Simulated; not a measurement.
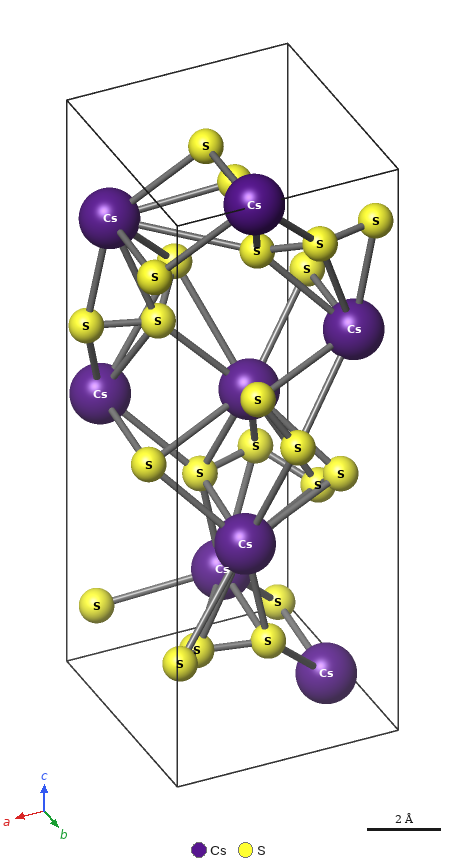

Ball-and-stick drawing of the structure, looking from a general direction. The edges of the conventional unit cell are marked. Cell: a = 6.780 Å, b = 7.148 Å, c = 18.480 Å, α = 90.00°, β = 90.00°, γ = 90.00°.

Characterise what is shown.

Formula: Cs2S5. The atoms follow space group P2_12_12_1 (No. 19); the Bravais lattice is primitive orthorhombic. Content of the cell: 8 Cs, 20 S (Z = 4).

The structure comes from a structure as deposited in the Crystallography Open Database. Earlier steps of the study may have refined or changed the cell and positions. It was run through an electronic-structure code as a DFT input.

At this level of theory the cell isn't at rest (force components up to 0.7 eV/Å), so its distances can differ from those at equilibrium, the more so the softer the solid.

The run behind this (28 atoms in its input) needed 3.3 min on 2 threads of Arm Neoverse V1, with a peak memory of 2.3 GiB. The host was shared with other jobs. The program was a development build.
